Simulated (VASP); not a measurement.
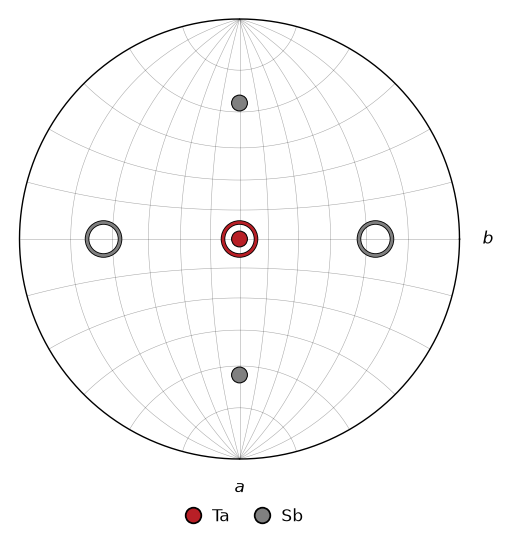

For Ta3Sb, the end point of a relaxation with VASP Kohn-Sham DFT of a periodic cell, rSCAN, VASP PAW PBE potentials, recommended (VASP 6.6.1): directions from one tantalum atom at (0, 1/2, 1/4) to its bonded neighbours, in stereographic projection down c (filled: above the plane of the page or in it, open: below). Geometry calculated from the standardised cell; symmetry tolerance 0.002 Å.

Neighbours are counted up to 2.90 Å for Ta, 3.77 Å for Sb.

```
CELL_PARAMETERS angstrom
5.27392 0.00000 0.00000
0.00000 5.27392 0.00000
0.00000 0.00000 5.27392
ATOMIC_POSITIONS crystal
Ta 0.00000 0.50000 0.25000
Ta 0.00000 0.50000 0.75000
Ta 0.50000 0.25000 0.00000
Ta 0.75000 0.00000 0.50000
Ta 0.50000 0.75000 0.00000
Ta 0.25000 0.00000 0.50000
Sb 0.50000 0.50000 0.50000
Sb 0.00000 0.00000 0.00000
```

**How many neighbours are there, and at what angles?**

6: 2 Ta at 2.64 Å, 4 Sb at 2.95 Å. Angles between bonds: 63° (4×), 102° (4×), 117° (4×), 127° (2×), 180° (1×).

**What is the site's symmetry in the crystal?**

Point group -42m (D2d), order 8: one −4 axis, two twofold axes, two mirror planes. In Pm-3n (No. 223) this is Wyckoff position 6c.

Run time: the rSCAN cell relaxation behind this (8 atoms in its input) took 12 min of wall time on one MPI rank of Intel Xeon Platinum 8259CL (Skylake/Cascade Lake). The command was `mpirun -np 1 vasp_std > vasp.out`. The host was shared, so the time is rough.
